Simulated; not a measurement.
Nudged elastic band, with input and output: Ca8Se8N (part 1 of 5)

System: Ca8Se8N (defect cell, 17 atoms in the cell).
Method: DFT PBEsol, scalar-relativistic, plane waves, PAW, spin-polarised.

The structure derives from a Materials Project entry. It belongs to a series of runs on one base structure; here: climbing-image band for the jump of N by 1.57 A. Figures and captions count atoms from 1; the log counts them from 0 in places.

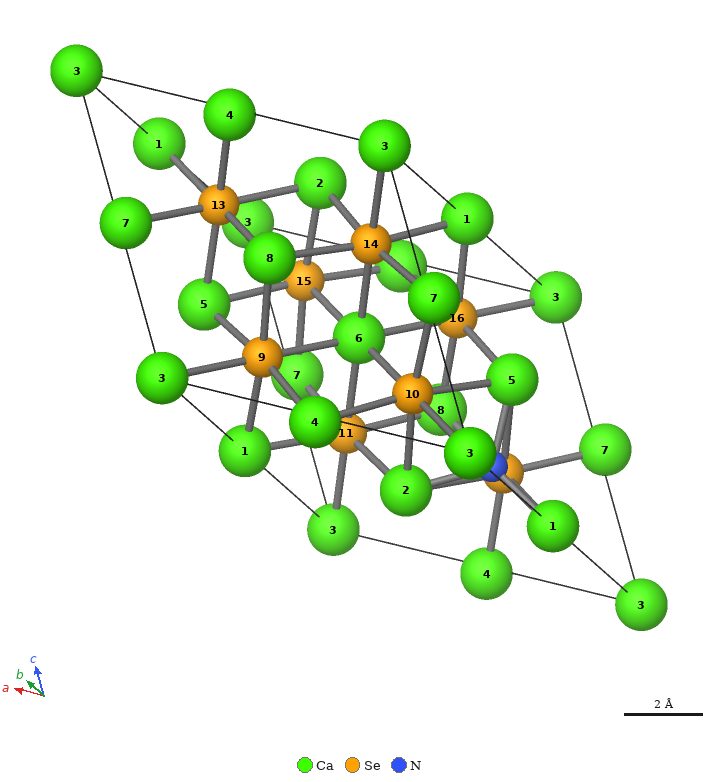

Figure 1. The input geometry (ball-and-stick view of the cell of the calculation, seen at an oblique angle; atoms are numbered from 1 in the order of the input).

**Input**
```yaml
crystal:
  lattice:
    - [0.0, 5.8698097499, -5.8698097499]
    - [-5.8698097499, 0.0, -5.8698097499]
    - [-5.8698097499, 5.8698097499, 0.0]
  atoms:
    - { symbol: Ca, position: [0.0077939083, 0.4988376972, 0.0079262786] }
    - { symbol: Ca, position: [0.4850827133, 0.4987236271, 0.0076677112] }
    - { symbol: Ca, position: [-0.0012838508, 0.0032478228, -0.0013643422] }
    - { symbol: Ca, position: [0.5152534296, -0.0125797747, -0.0184290728], spin: 0.01 }
    - { symbol: Ca, position: [0.007778911, 0.4987336549, 0.4847355791] }
    - { symbol: Ca, position: [0.4982889271, 0.5041878513, 0.498316889] }
    - { symbol: Ca, position: [-0.0186228268, -0.0125719411, 0.5152304727], spin: 0.01 }
    - { symbol: Ca, position: [0.5153056597, -0.012693026, 0.5150958138], spin: 0.01 }
    - { symbol: Se, position: [0.7379722665, 0.7611940604, 0.2500295591], spin: 0.03 }
    - { symbol: Se, position: [0.2499643301, 0.7613124038, 0.2499704409], spin: 0.03 }
    - { symbol: Se, position: [0.7482177124, 0.2511623028, 0.2516953852] }
    - { symbol: Se, position: [0.2724658509, 0.180816498, 0.2730738429], spin: 0.03 }
    - { symbol: Se, position: [0.756390569, 0.7300513399, 0.7564076815] }
    - { symbol: Se, position: [0.2500356699, 0.7612779738, 0.7378662303], spin: 0.03 }
    - { symbol: Se, position: [0.7482186827, 0.2511803329, 0.7481781404] }
    - { symbol: Se, position: [0.2517694721, 0.251168865, 0.7481672487] }
    - { symbol: "N", position: [0.1834023157, 0.4504662233, 0.1826636849], spin: 0.17 }
basis:
  ecutwfc: 420
  xc_grid: 2
kpoints:
  mp_grid: { grid: [2, 2, 2], shift: [0.0, 0.0, 0.0] }
hamiltonian:
  xc: pbesol
scf:
  occupations: { method: gaussian, width: 0.02 }
output:
  forces: true
magnetization:
  spin_polarized: true
neb:
  images: 5
  f_tol: 0.05
  max_iterations: 70
  order_check: false
  final_atoms:
    - { symbol: Ca, position: [0.0152644209, 0.491248145, 0.0012663451] }
    - { symbol: Ca, position: [0.4923322888, 0.4914740516, 0.0012763729] }
    - { symbol: Ca, position: [0.001683111, 0.0007936674, -0.0041878513] }
    - { symbol: Ca, position: [0.4920737214, 0.0145578841, 0.0011623028] }
    - { symbol: Ca, position: [-0.0150958138, 0.5177084474, 0.512693026] }
    - { symbol: Ca, position: [0.5013643422, 0.5005996298, 0.4967521772] }
    - { symbol: Ca, position: [-0.0152304727, -0.0159642952, 0.5125719411] }
    - { symbol: Ca, position: [0.5184290728, -0.015755418, 0.5125797747] }
    - { symbol: Se, position: [0.7518327513, 0.7511055858, 0.248831135] }
    - { symbol: Se, position: [0.2483046148, 0.7510754004, 0.2488376972] }
    - { symbol: Se, position: [0.7518218596, 0.2475771561, 0.2488196671] }
    - { symbol: Se, position: [0.2269261571, 0.2263561919, 0.319183502] }
    - { symbol: Se, position: [0.7435923185, 0.7428495904, 0.7699486601] }
    - { symbol: Se, position: [0.2500295591, 0.7612471748, 0.7386875962] }
    - { symbol: Se, position: [0.7621337697, 0.249179874, 0.7387220262] }
    - { symbol: Se, position: [0.2499704409, 0.249195886, 0.7388059396] }
    - { symbol: "N", position: [0.3173363151, 0.3165322239, 0.0495337767] }
```

Hardware: 4 threads of Arm Neoverse V1, 24 GiB of memory available, shared host.

Command:
```bash
dft run input.yaml --threads 4 --pin off --max-ram 8192MiB --backend cpu --events-out ev --progress --plain --runs-dir out
```

**What the program printed**
```
Warning: neb: disabling space-group detection — the band's intermediate images generally break the endpoint symmetry, so no spatial operation reduces the k-mesh or symmetrises the density, except that a semilocal band can use its path's symmetry ahead of convergence; time reversal is kept, so that k and −k are solved as one point where they differ and the mesh holds both, and exact exchange and, on two spinor components, a DFT+U term hold to it where the run has them: on two components no moment then forms, and a state that bears one, which a typed moment (crystal.atoms[].spin; refused beside efield: under a hybrid functional) reaches, can lie lower, under hf by electronvolts; crystal.symmetry.detect: false (a key that needs symmetry detection or time reversal refuses this as the deck is read) with time_reversal: false beside it drops time reversal too
Engine: dft, aarch64-unknown-linux-gnu
Pseudopotentials: kind: paw
Pseudopotential: Ca, paw, valence charge 10, recommended cutoff 420 eV (normal), Ca.paw
Pseudopotential: Se, paw, valence charge 16, recommended cutoff 420 eV (normal), Se.paw
Pseudopotential: N, paw, valence charge 5, recommended cutoff 420 eV (normal), N.paw
Functional definition: PBEsol
  exchange = pbesol_x
  correlation = pbesol_c
parallel-image band execution: 4 concurrent image workers
NEB image 0
Crystal: 17 atoms, lattice volume = 404.485 Å³
Basis set: ecut = 420 eV, 7823 PW (Γ), exchange–correlation on 120×120×120 points (8 copies of the dense FFT grid, shifted against one another)
Bands: 128, of which v1, the nominal top of the filled ones, is band 107 counted from 1 (106 counted from 0)
Symmetry: 1 space group operations
k-points: 8
Non-local potential: Ca, projectors of the file, l = 0: 3, l = 1: 2, l = 2: 2
Non-local potential: Se, projectors of the file, l = 0: 2, l = 1: 2, l = 2: 3, l = 3: 1
Non-local potential: N, projectors of the file, l = 0: 2, l = 1: 2, l = 2: 1
PAW form: soft (Blöchl's): semilocal exchange-correlation on the pseudo side does not see the compensation charge
PAW frozen core: Ca, regenerated for the run's functional, and the local potential with it (the file was generated under x = pbe(κ = 0.804, μ = 0.2195149727645171), c = pbe(β = 0.06672455060314922))
PAW frozen core: Se, regenerated for the run's functional, and the local potential with it (the file was generated under x = pbe(κ = 0.804, μ = 0.2195149727645171), c = pbe(β = 0.06672455060314922))
PAW frozen core: N, regenerated for the run's functional, and the local potential with it (the file was generated under x = pbe(κ = 0.804, μ = 0.2195149727645171), c = pbe(β = 0.06672455060314922))
PAW one-centre angular grid: Ca, 110 points (default); XC on 64 Gauss nodes
PAW one-centre angular grid: Se, 590 points (default); XC on 64 Gauss nodes
PAW one-centre angular grid: N, 110 points (default); XC on 64 Gauss nodes
Initial density: superposition of atomic densities (chi_scale 0.1, normalization cell, long waves kept (reshape's long-wave potential 0.05 eV rms))
Starting moments: Σ|m| = 0.32 μB on 8 of 17 sites
Initial wavefunctions: pseudopotential atomic-orbital guess
Functional: x = pbesol(κ = 0.804, μ = 0.12345679012345678), c = pbesol(β = 0.046)
SCF iter   1: F=—  HF=-58163.601894 eV  |F-HF|=—  |Δ(HF+E_count)|=         —  Δρ=3.41e-2 (↑3.41e-2 ↓3.37e-2)  dr2=3.60e1  dr2_m=9.50e-3  M=0.248 μB ∫|m|=0.266 μB  β_m=0.30  ethr=3.10e-3  ⟨swp⟩=11.6  Hψ=11136  notcnv=0  defer=13
preconditioner: auto → Resta (q_TF=auto, 2.452 Å⁻¹)  ε∞=5.8  [insulator: Δε(μ)=0.039 eV  Ē_g=7.023 eV  σ=0.020 eV  W_gap=0.53  n_scr=112 (ndim 8)  ℏωp=15.3 eV  f_vac=0.000  D(μ)=9.61/eV (n_scr^D=58)  ε∞_Penn≈5.8]
spin=Collinear: Resta preconditioning applied to the charge; magnetization (m = ρ↑ − ρ↓) channel mixes plain (no charge-response kernel on spin).
SCF iter   2: F=—  HF=-58155.994994 eV  |F-HF|=—  |Δ(HF+E_count)|=    7.61e0  Δρ=2.01e-2 (↑2.01e-2 ↓1.97e-2)  dr2=1.19e1  dr2_m=4.48e-3  M=0.250 μB ∫|m|=0.267 μB  β_m=0.30  ethr=3.10e-3  ⟨swp⟩=3.0  Hψ=3419  notcnv=0  defer=238
SCF iter   3: F=—  HF=-58151.977109 eV  |F-HF|=—  |Δ(HF+E_count)|=    4.02e0  Δρ=7.85e-3 (↑7.85e-3 ↓7.14e-3)  dr2=9.61e-1  dr2_m=2.06e-3  M=0.250 μB ∫|m|=0.267 μB  β_m=0.30  ethr=3.10e-3  ⟨swp⟩=6.3  Hψ=4171  notcnv=0  defer=234
SCF iter   4: F=—  HF=-58151.680210 eV  |F-HF|=—  |Δ(HF+E_count)|=   2.97e-1  Δρ=4.87e-3 (↑4.87e-3 ↓4.52e-3)  dr2=3.18e-1  dr2_m=1.09e-3  M=0.250 μB ∫|m|=0.268 μB  β_m=0.30  ethr=4.51e-4  ⟨swp⟩=4.7  Hψ=4312  notcnv=0  defer=244
SCF iter   5: F=—  HF=-58151.653399 eV  |F-HF|=—  |Δ(HF+E_count)|=   2.68e-2  Δρ=1.90e-3 (↑1.78e-3 ↓1.90e-3)  dr2=7.19e-2  dr2_m=5.51e-4  M=0.250 μB ∫|m|=0.269 μB  β_m=0.30  ethr=1.49e-4  ⟨swp⟩=3.4  Hψ=3733  notcnv=0  defer=244
SCF iter   6: F=—  HF=-58151.608194 eV  |F-HF|=—  |Δ(HF+E_count)|=   4.52e-2  Δρ=9.70e-4 (↑7.26e-4 ↓9.70e-4)  dr2=7.02e-3  dr2_m=2.90e-4  M=0.250 μB ∫|m|=0.270 μB  β_m=0.30  ethr=3.37e-5  ⟨swp⟩=5.4  Hψ=4085  notcnv=0  defer=244
Mixer restart at iter 6: flushing history
spin-set hold released at iteration 6 (site moments contracting): the magnetisation degrees of freedom join the quasi-Newton model from the next iteration; the mixer history was flushed
SCF iter   7: F=—  HF=-58151.607023 eV  |F-HF|=—  |Δ(HF+E_count)|=   1.17e-3  Δρ=6.98e-4 (↑5.20e-4 ↓6.98e-4)  dr2=3.95e-3  dr2_m=1.55e-4  M=0.250 μB ∫|m|=0.271 μB  β_m=0.58  ethr=3.30e-6  ⟨swp⟩=2.4  Hψ=3533  notcnv=0  defer=243
SCF iter   8: F=—  HF=-58151.607282 eV  |F-HF|=—  |Δ(HF+E_count)|=   2.59e-4  Δρ=2.01e-4 (↑1.85e-4 ↓2.01e-4)  dr2=7.18e-4  dr2_m=7.59e-6  M=0.250 μB ∫|m|=0.273 μB  β_m=0.66  ethr=1.85e-6  ⟨swp⟩=2.0  Hψ=3610  notcnv=0  defer=243
SCF iter   9: F=—  HF=-58151.607527 eV  |F-HF|=—  |Δ(HF+E_count)|=   2.45e-4  Δρ=8.72e-5 (↑8.51e-5 ↓8.72e-5)  dr2=1.82e-4  dr2_m=4.66e-7  M=0.250 μB ∫|m|=0.273 μB  β_m=0.70  ethr=3.37e-7  ⟨swp⟩=2.0  Hψ=2354  notcnv=0  defer=243
SCF iter  10: F=—  HF=-58151.607560 eV  |F-HF|=—  |Δ(HF+E_count)|=   3.32e-5  Δρ=3.76e-5 (↑3.49e-5 ↓3.76e-5)  dr2=3.12e-5  dr2_m=2.08e-7  M=0.250 μB ∫|m|=0.273 μB  β_m=0.71  ethr=8.54e-8  ⟨swp⟩=2.1  Hψ=3508  notcnv=0  defer=243
SCF iter  11: F=—  HF=-58151.608007 eV  |F-HF|=—  |Δ(HF+E_count)|=   4.47e-4  Δρ=1.10e-5 (↑9.02e-6 ↓1.10e-5)  dr2=1.31e-6  dr2_m=5.72e-8  M=0.250 μB ∫|m|=0.273 μB  β_m=0.82  ethr=1.46e-8  ⟨swp⟩=2.0  Hψ=3736  notcnv=0  defer=243
iter 12 did not close the SCF: its close was put off for a magnetic moment that had not settled (scf_convergence_deferred on its scf_iter line)
SCF iter  12: F=-58151.608007 eV  HF=-58151.608007 eV  |F-HF|=4.02e-9  |Δ(HF+E_count)|=   1.69e-8  Δρ=1.98e-6 (↑1.98e-6 ↓1.69e-6)  dr2=6.01e-8  dr2_m=4.74e-9  M=0.250 μB ∫|m|=0.273 μB  β_m=0.91  ethr=4.69e-11  ⟨swp⟩=2.5  Hψ=6386  notcnv=0
iter 13 did not close the SCF: its close was put off for a magnetic moment that had not settled (scf_convergence_deferred on its scf_iter line)
SCF iter  13: F=-58151.608007 eV  HF=-58151.608007 eV  |F-HF|=2.68e-9  |Δ(HF+E_count)|=   1.83e-8  Δρ=7.92e-7 (↑7.92e-7 ↓6.31e-7)  dr2=8.83e-9  dr2_m=8.12e-10  M=0.250 μB ∫|m|=0.273 μB  β_m=0.95  ethr=2.82e-11  ⟨swp⟩=1.2  Hψ=5629  notcnv=0
SCF iter  14: F=-58151.608007 eV  HF=-58151.608007 eV  |F-HF|=2.72e-9  |Δ(HF+E_count)|=   1.76e-9  Δρ=3.27e-7 (↑3.27e-7 ↓2.70e-7)  dr2=1.59e-9  dr2_m=1.54e-10  M=0.250 μB ∫|m|=0.273 μB  ethr=4.14e-12  ⟨swp⟩=1.1  Hψ=5626  notcnv=0
SCF 1 converged in 14 iterations: F = -58151.608007 eV  dr2 = 1.59e-9
  greatest PAW one-centre occupation: 1.000 electrons in one spin orbital (limit 2), on the Se atom at site 11 (counted from 0), in its partial waves of l = 2
NSCF: frozen V_eff on 8 k-points
NEB image 6
```

The PBEsol path search behind this (17 atoms in its input) took 25 min of wall time on 4 threads of Arm Neoverse V1. The machine was shared with other jobs. The program was a development build.
